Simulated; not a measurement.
## Electronic structure of HW$_{12}$Cl (slab) in real space

```
CELL_PARAMETERS angstrom
5.51409 0.00000 0.00000
-1.83803 5.19873 0.00000
0.00000 0.00000 23.78503
ATOMIC_POSITIONS crystal
W 0.25000 0.25000 0.33635
W 0.25000 0.75000 0.33635
W 0.75000 0.25000 0.33635
W 0.75000 0.75000 0.33635
W 0.49979 0.50175 0.42805
W 0.50031 0.99969 0.42738
W 0.99751 0.50249 0.42718
W 0.99825 0.00021 0.42805
W 0.75614 0.74386 0.52158
W 0.74186 0.24545 0.52132
W 0.25455 0.75814 0.52132
W 0.24552 0.25448 0.51755
Cl 0.58304 0.91696 0.60372
H 0.93307 0.56693 0.56692
```

These are results of DFT PBE, scalar-relativistic, plane waves, PAW, not measurements.

The density is the valence pseudo-density of a PAW calculation; it isn't the true density close to the nuclei.

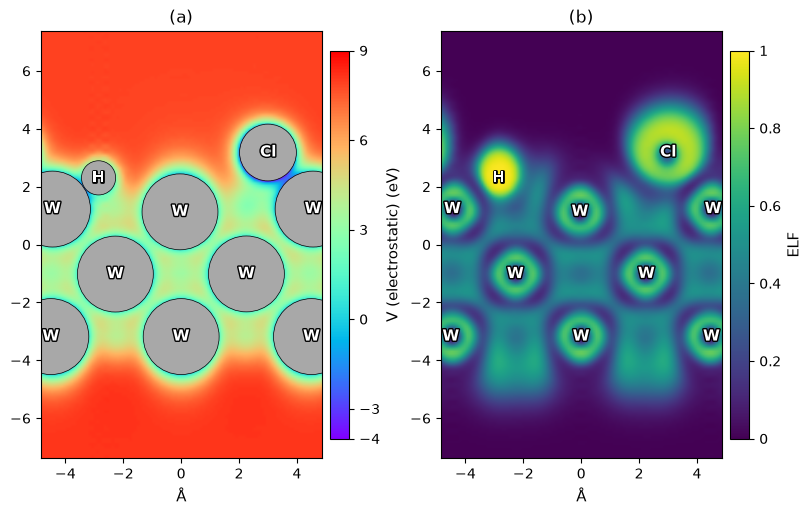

Figure 1. (a) electrostatic potential energy of an electron; (b) ELF on the (110) plane of the calculation cell, a cut from vacuum to vacuum. Grey discs cover the atomic cores in the potential map.

Describe what can be read from this map.

The section cuts through W, Cl and H sites.
W–H (1.92 Å): the ELF climbs to about 1 towards the hydrogen.
W–Cl (2.50 Å): the ELF peaks at about 0.85 in the valence shell of Cl, 0.7 Å from its nucleus, and is about 0.25 at the midpoint.
The features right at W lie inside the PAW spheres, where the map follows smoothed inner orbitals and isn't to be read closely.
Outside the cores the potential energy rises away from the atoms and is highest in the vacuum; its zero is arbitrary.

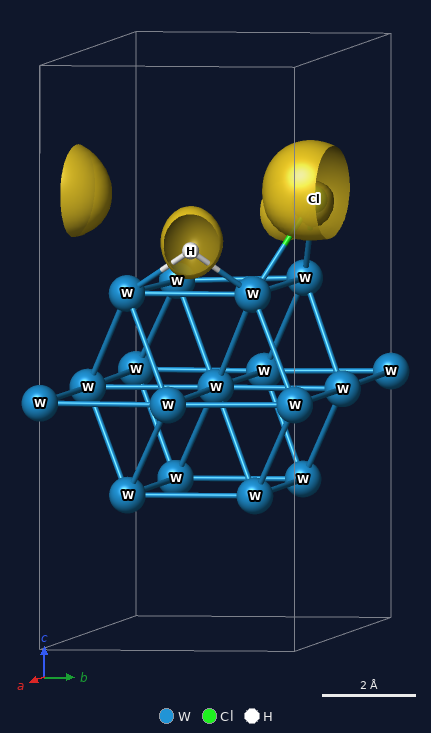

Figure 2. Isosurface of the electron localisation function at 0.75 (yellow), seen slightly off an axis. Only the valence region is drawn (cores and ρ < 0.01 e/Å³ removed). Sticks mark near contacts.

Describe the localisation domains.

The surface consists of one region around a hydrogen nucleus and one region wrapped around Cl (its valence shell), counted in one cell of 14 atoms. Counts are for one cell; the picture repeats the cell along the surface.

Does the calculation make it a metal, or give it a gap?

It has no gap at the Fermi level in this calculation.

Time and hardware: the PBE relaxation behind this (14 atoms in its input) needed 6 min on 4 threads of Arm Neoverse V2, with a peak memory of 1.7 GiB. The command was `dft run input.yaml --threads 4 --pin off --max-ram 10240MiB --backend cpu --events-out ev --progress --plain --runs-dir out`. The host was shared with other jobs. The program was a development build.
